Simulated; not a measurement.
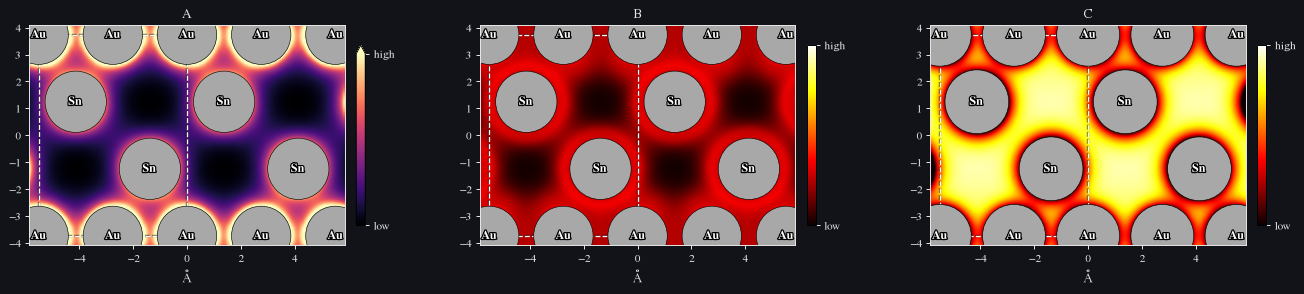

SnAu: 3 fields on the (110) plane of the conventional cell, with unlabelled colour scales. Grey discs cover the atomic cores.

Space group P6₃/mmc; computed pressure about 8 GPa in this cell.

Computed with Kohn-Sham DFT of a periodic cell, revPBE, built-in PAW.

```
CELL_PARAMETERS angstrom
4.31400 0.00000 0.00000
-2.15700 3.73603 0.00000
0.00000 0.00000 5.51200
ATOMIC_POSITIONS crystal
Au 0.00000 0.00000 0.50000
Au 0.00000 0.00000 0.00000
Sn 0.66667 0.33333 0.75000
Sn 0.33333 0.66667 0.25000
```

**The panels show electron localisation function, electrostatic potential energy of an electron and valence pseudo-density in some order. Assign them.**

Panel A: valence pseudo-density. Panel B: electron localisation function. Panel C: electrostatic potential energy of an electron (low next to the atoms, rising into the space between them). From the grid: Au–Au (2.76 Å): ρ at the midpoint is about 0.36 e/Å³; the ELF is about 0.25 at the midpoint; no shared electron pair shows on this line. Sn–Au (2.85 Å): ρ is about 0.31 e/Å³ halfway; the ELF is about 0.35 at the midpoint.

The revPBE band structure behind this (4 atoms in its input) took 4.3 s of wall time on 2 threads of AMD EPYC 9R45 (Zen 5), with a peak memory of 0.59 GiB. The command was `dft run input.yaml --threads 2 --pin off --max-ram 5632MiB --backend cpu --events-out ev --progress --plain --runs-dir out`. The host was shared, and the program was a development build.
